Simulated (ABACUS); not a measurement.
## Energy of CuAu along an even scaling of the cell

System: CuAu (2 atoms in the cell).
Method: Kohn-Sham DFT of a periodic cell, PBEsol, PseudoDojo NC SR 0.4.1 PBEsol standard, no spin polarisation (ABACUS 3.10.1).

The 7 runs differ only in the geometry, by an even scaling of the cell at fixed fractional positions. The structure derives from an entry of the Crystallography Open Database.

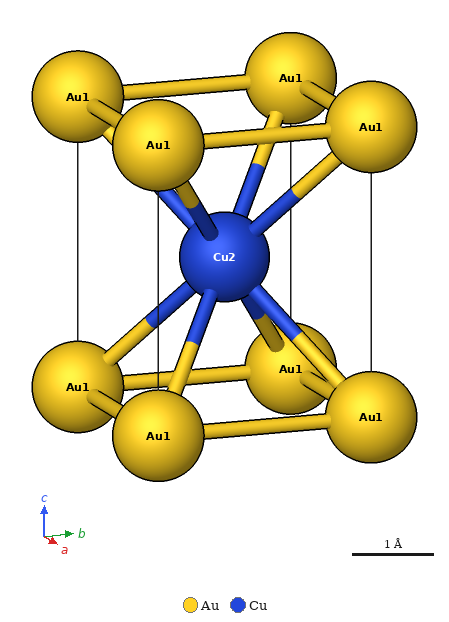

Figure 1. The structure of run 4 (ball-and-stick view of the cell of the calculation, seen slightly off an axis; atoms are numbered from 1 in the order of the input). An atom can appear more than once, as a periodic image.

## Input of run 4
```
INPUT_PARAMETERS
suffix              CuAu
calculation         scf
basis_type          pw
pseudo_dir          ./
symmetry            1
dft_functional      pbesol
ecutwfc             92
pseudo_rcut         7
nspin               1
nbands              23
ks_solver           dav
smearing_method     fd
smearing_sigma      0.00367493
scf_thr             1e-08
scf_nmax            100
mixing_type         broyden
mixing_beta         0.7
cal_force           1
cal_stress          1
kpar                4
```

## File STRU of run 4
```
ATOMIC_SPECIES
Au 196.9666 Au.upf
Cu 63.5460 Cu.upf

LATTICE_CONSTANT
1.8897261246

LATTICE_VECTORS
2.8107494552 0.0000000000 0.0000000000
0.0000000000 2.8107494552 0.0000000000
0.0000000000 0.0000000000 3.6850000000

ATOMIC_POSITIONS
Direct

Au
0.0
1
0.0000000000 0.0000000000 0.0000000000 1 1 1

Cu
0.0
1
0.5000000000 0.5000000000 0.5000000000 1 1 1
```

## File KPT of run 4
```
K_POINTS
0
Gamma
9 9 7 0 0 0
```

Command:
```bash
OMP_NUM_THREADS=1 mpirun -np 4 abacus > log
```

Run 5 differs from it as follows:
```diff
-2.8107494552 0.0000000000 0.0000000000
-0.0000000000 2.8107494552 0.0000000000
-0.0000000000 0.0000000000 3.6850000000
+2.8293642325 0.0000000000 0.0000000000
+0.0000000000 2.8293642325 0.0000000000
+0.0000000000 0.0000000000 3.7094046847
```

## Results, with one run withheld

| run | volume per atom (Å³) | free energy per atom, from the lowest run given (meV) | pressure (GPa) |
| --- | --- | --- | --- |
| 1 | 13.683 | 10.19 | 6.94 |
| 2 | 13.974 | 1.50 | 2.71 |
| 3 | 14.265 | 0.00 | −0.99 |
| 4 | 14.556 | 4.81 | −4.23 |
| 5 | 14.847 | ? | ? |
| 6 | 15.139 | 30.28 | −9.57 |
| 7 | 15.430 | 49.62 | −11.72 |

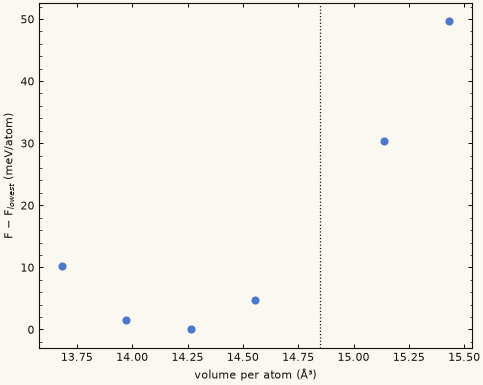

Figure 2. Free energy per atom of the runs given; the dotted line marks run 5.

Fit the runs given and predict run 5.

A cubic polynomial in V^(−2/3) (the Birch–Murnaghan form), fitted to the 6 runs given, misses them by at most 0.01 meV per atom. With x = V^(−2/3) − 0.16828 Å⁻², it reads F = 3.1195 − 2809.8 x + 5.7992e+05 x² + 2.6274e+06 x³ (meV per atom). At run 5 it gives 15.11 meV per atom, and the run itself gives 15.13. The slope of the fit gives a pressure −dF/dV of −7.06 GPa there, and the run prints −7.07 GPa. The fit has its minimum at 14.184 Å³ per atom, where V d²F/dV² gives 175 GPa. Cell shape and fractional positions are held, so this is the stiffness under even scaling; the relaxed bulk modulus wasn't computed.

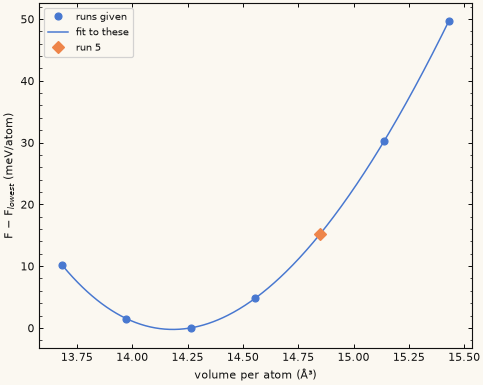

Figure 3. The fit and the withheld run.

## Some lines of the output (run 5)
```
[...]
 E_Fermi        1.4458799127         19.6722054363
 E_Fermi        1.3177042746         17.9282864130
 E_Fermi        1.3644803415         18.5647074530
 E_Fermi        1.3607012813         18.5132907022
 E_Fermi        1.3630094245         18.5446946005
 E_Fermi        1.3625846196         18.5389148335
 E_Fermi        1.3624659196         18.5372998379
 E_Fermi        1.3625671710         18.5386774339
 E_KS(sigma->0) -673.7676884404      -9167.0796910784
 E_Fermi        1.3625443429         18.5383668414
 final etot is -9167.0816336 eV
 EFERMI = 18.538366841 eV
 TOTAL-PRESSURE: -70.671213 KBAR
 !FINAL_ETOT_IS -9167.0816335754643660 eV
```

Notes: Spin–orbit coupling is left out, which matters for Au.

Cost: 7 timed runs behind this (PBEsol equation of state; inputs of 2 atoms) took 14 to 46 s of wall time each (median 37 s), on 4 MPI ranks of Intel Xeon Platinum 8375C (Ice Lake). The hosts were shared with other jobs, which can slow a run.
